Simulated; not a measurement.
Take the following structure.

```
In P
1.0
     5.49322    0.00000    0.00000
     0.00000    5.49322    0.00000
     0.00000    0.00000    5.49322
In P
4 4
Direct
  0.00000 0.00000 0.00000
  0.00000 0.50000 0.50000
  0.50000 0.00000 0.50000
  0.50000 0.50000 0.00000
  0.50000 0.00000 0.00000
  0.50000 0.50000 0.50000
  0.00000 0.00000 0.50000
  0.00000 0.50000 0.00000
```

> What crystal do these data define?

The stoichiometry is InP. The symmetry is that of Fm-3m (No. 225), on a face-centred cubic lattice. In terms of structure types, this is rock salt (NaCl type). It has 8 atoms to the cell (4 In, 4 P). Each In atom has six P in an octahedral arrangement at 2.75 Å around it. Each P has six In in an octahedral arrangement at 2.75 Å. The bonds build a three-dimensional framework.

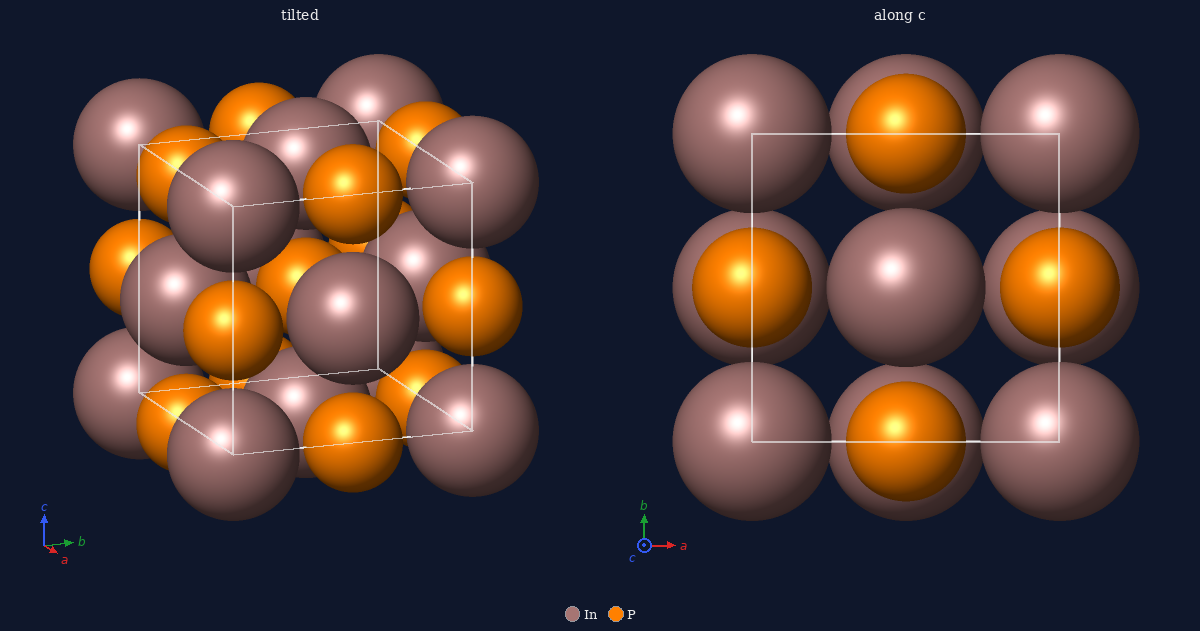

The crystal in a space-filling representation, seen slightly off an axis and along the c axis. The conventional unit cell is drawn as a box.

The cell started as a structure as deposited in the Crystallography Open Database. This is the structure after a relaxation with DFT r2SCAN, scalar-relativistic, plane waves, PAW.

Run time: a run of the r2SCAN cell relaxation behind this (2 atoms in its input) took 57 s on one thread of Arm Neoverse V1. Command: `dft run input.yaml --threads 1 --pin off --max-ram 2560MiB --backend cpu --events-out ev --progress --plain --runs-dir out`. The host was shared, so the time is rough. The program was a development build.
